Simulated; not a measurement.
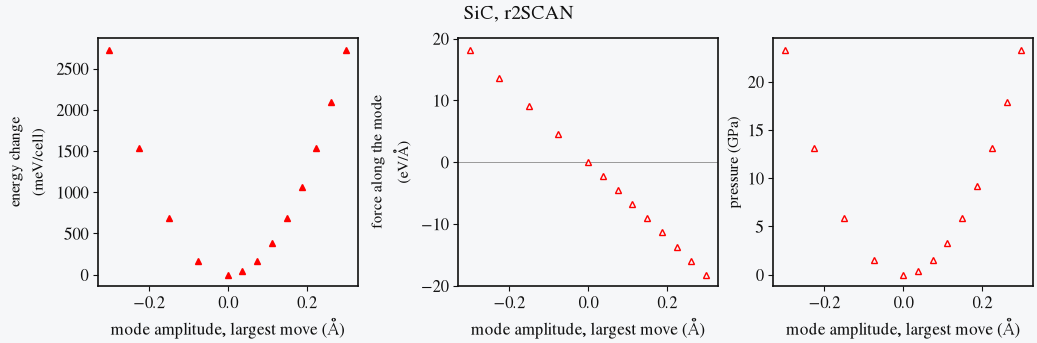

The picture above shows the energy change, force along the mode and pressure against mode amplitude for SiC, space group F-43m (No. 216).

The given structure:
```yaml
crystal:
  lattice:
    - [0.00000, -2.17814, -2.17814]
    - [0.00000, 2.17814, -2.17814]
    - [4.35629, 0.00000, 0.00000]
  atoms:
    - { symbol: Si, position: [0.50000, 0.50000, 0.50000] }
    - { symbol: Si, position: [0.00000, 0.00000, 0.00000] }
    - { symbol: C, position: [0.00000, 0.50000, 0.25000] }
    - { symbol: C, position: [0.50000, 0.00000, 0.75000] }
```

Displacement pattern for amplitude 1 (x, y, z for each atom, in the order of the cell):
| atom | x | y | z |
| --- | --- | --- | --- |
| Si1 | 0.00 | 0.00 | −0.27 |
| Si2 | 0.00 | 0.00 | 0.27 |
| C3 | 0.00 | 1.00 | 0.00 |
| C4 | 0.00 | −1.00 | 0.00 |

Method: a normal mode of the cell frozen into a crystal at growing amplitude, by plane-wave density functional theory with PAW datasets, free energies less that of the undisturbed cell, pressure positive in compression; scalar-relativistic. Level: r2SCAN, no spin polarisation.

wave cutoff 500 eV; k mesh 10×10×6; occupations Gaussian; smearing width 0.05 eV; k shift (0, 0, 0) (mesh steps); start relaxed.

The points at mode amplitude −0.225, −0.075, 0.15 and 0.3 follow from computed ones by symmetry.

Question: Is the given structure stable along this path?

Answer: Yes: the energy rises on both sides of the starting structure, which is therefore a minimum along this path.

Question: What does the force along the mode do across the range?

Answer: It falls from 18.2 eV/Å at mode amplitude −0.3000 Å to −18.2 eV/Å at 0.3000 Å, and changes sign near 0.000 Å.

Question: What does the pressure do across the range?

Answer: It goes from 23.3 GPa at mode amplitude −0.3000 Å to 23.3 GPa at 0.3000 Å, not monotonically, with a low of 0.0 GPa at 0.0000 Å.

Question: What does the calculation give for the harmonic force constant k (E = k x²/2 near the start)?

Answer: 60.5 eV/Å².

Question: What does the calculation give for the phonon wavenumber?

Answer: 764 cm⁻¹.

Time and hardware: 8 of the runs behind this (r2SCAN single point; inputs of 4 atoms) needed 6 to 7.2 s of wall time each (median 6.4 s), on 2 threads of Arm Neoverse V2. Launch command: `dft run input.yaml --threads 2 --pin off --max-ram 5120MiB --backend cpu --events-out ev --progress --plain --runs-dir out`. The hosts were shared with other jobs. The program was a development build.
